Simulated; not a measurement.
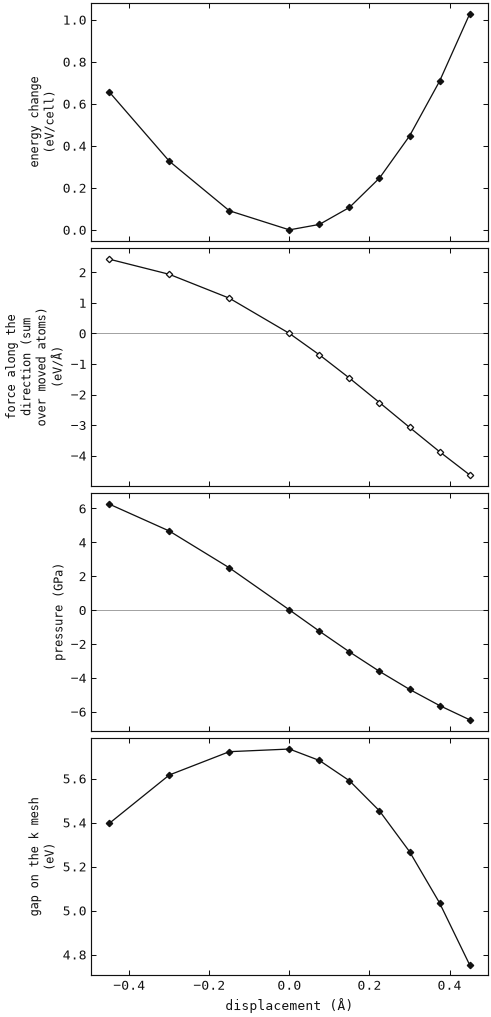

Caption: Energy change, force along the direction (sum over moved atoms), pressure and gap on the k mesh against displacement for SiO₂, space group I-42d (No. 122).

The energy rises on both sides of the starting structure, which is therefore a minimum along this path. The energy change is 0.66 eV/cell at displacement −0.450 Å and 1.03 eV/cell at 0.450 Å; the lowest computed point is at displacement 0.000 Å (0.00 eV/cell), in a single well. The force along the direction (sum over moved atoms) falls from 2.43 eV/Å at displacement −0.450 Å to −4.63 eV/Å at 0.450 Å, and changes sign near 0.00 Å. The pressure falls from 6.3 GPa at displacement −0.450 Å to −6.5 GPa at 0.450 Å, and changes sign near 0.00 Å. The gap on the k mesh stays open and runs from 5.396 eV at displacement −0.450 Å to 4.754 eV at 0.450 Å, with its largest value, 5.734 eV, at 0.000 Å.

Calculation: one atom of a crystal moved along a line, all else fixed, by plane-wave density functional theory with PAW datasets, free energies less that of the undisturbed cell, pressure positive in compression; scalar-relativistic. Level: PBE, no spin polarisation.

- wave cutoff: 420 eV
- k mesh: 6×6×6
- occupations: Gaussian
- smearing width: 0.05 eV
- k shift: (0, 0, 0) (mesh steps)
- start: relaxed
- moved atom: 3
- direction: (0, 1, 0) (Cartesian unit vector)

The given structure:
```
CELL_PARAMETERS angstrom
-2.51337 2.51337 3.68939
2.51337 -2.51337 3.68939
2.51337 2.51337 -3.68939
ATOMIC_POSITIONS crystal
Si 0.00000 0.00000 0.00000
Si 0.75000 0.25000 0.50000
O 0.96701 0.62500 0.84201
O 0.37500 0.21701 0.34201
O 0.78299 0.12500 0.15799
O 0.87500 0.03299 0.65799
```

Time and hardware: 10 of the runs behind this (PBE single point; inputs of 6 atoms) took 4.7 to 18 s of wall time each (median 11 s), on one thread of Arm Neoverse V2. Launch command: `dft run input.yaml --threads 1 --pin off --max-ram 2560MiB --backend cpu --events-out ev --progress --plain --runs-dir out`. The hosts were shared with other jobs. The program was a development build.
